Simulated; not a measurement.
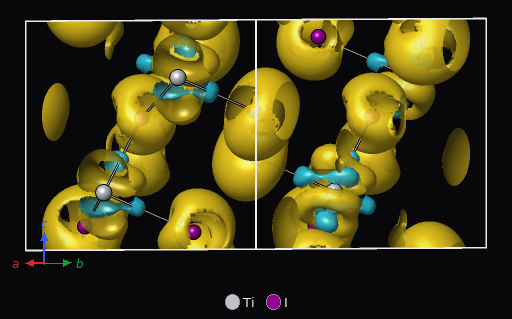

The picture shows: TiI4. Where the extra electron sits when 1 electron is added to the 10-atom cell of the calculation (uniform compensating background, atoms fixed); the change of density for each carrier, counted positive where the carrier is: yellow surfaces at +0.005 and cyan ones at −0.005 1/Å³, in the conventional cell seen along [110] (the regions close to the nuclei are left out). Cores are masked to 1.0 Å (Ti) and 0.9 Å (I).

Space group C2/c.

Level of theory: DFT PBEsol, scalar-relativistic, plane waves, PAW.

The plotted fields are those of the smooth pseudo-waves, so they aren't physical inside the PAW spheres.

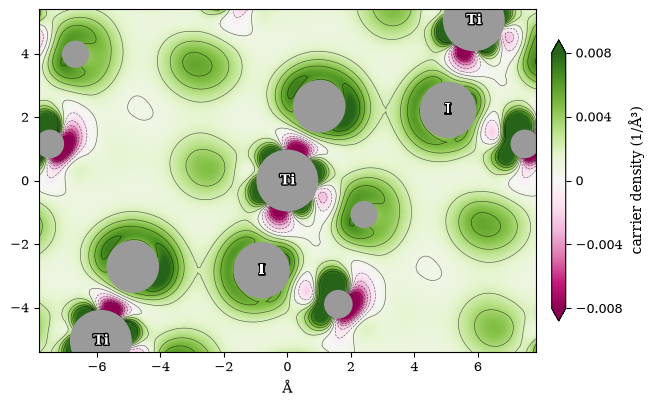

The same field as a map on the (111) plane of the conventional cell, with grey discs over the atomic cores.

> Where does the doped charge go?

Summed over atomic cells sized by the Bader volumes, the added electron divides as I about 85 % and Ti about 15 %; these cells fill under 10 % (Ti) and 95 % (I) of the volume.
Over the whole cell, outside the cores, it is densest at the edge of the masked core of Ti.
The counter-flow of charge adds up to under 0.1 e for each carrier.
These are shares of the net change, screening included; the states that take the carrier can be more concentrated.
This is very heavy doping, far beyond the dilute limit.

Run times: 2.5 min (electron) and 2.7 min (base cell), on 2 threads of Arm Neoverse N1, on a shared host.
